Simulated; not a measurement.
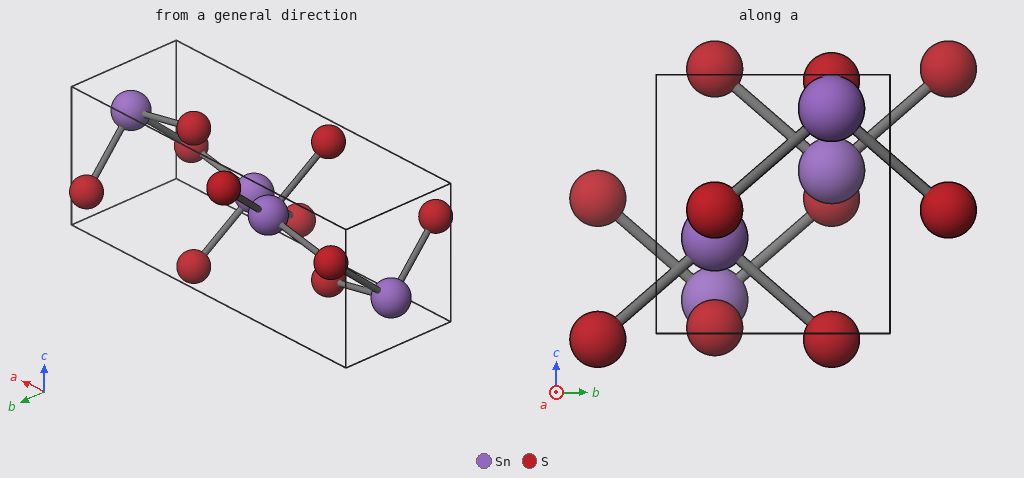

The image is a ball-and-stick drawing of a crystal, viewed from a general direction and along the a axis. The conventional unit cell is drawn as a box. Some neighbours outside the box are added.

The cell is given by a = 11.446 Å, b = 4.023 Å, c = 4.454 Å, α = 90.00°, β = 90.00°, γ = 90.00°.

A stick is drawn for S–Sn up to 3.17 Å (cut-off distances).

The composition is SnS.

Identify the space group.

Pnma (No. 62), with Sn on 4c and S on 4c.

What lies around Sn?

Three S in a trigonal pyramidal arrangement at about 2.7 Å.

Is the bonded network molecular, chain-like, layered or three-dimensional?

The contacts within bonding distance build SnS layers parallel to (100).

The cell started as a structure as deposited in the Crystallography Open Database. The final geometry of a relaxation with DFT PBE, scalar-relativistic, plane waves, PAW is shown.

A run of the PBE cell relaxation behind this (8 atoms in its input) took 3.2 min of wall time on 2 threads of Intel Xeon Platinum 8259CL (Skylake/Cascade Lake), with a peak memory of 0.8 GiB. The host was shared, so the time is rough. The program was a development build.
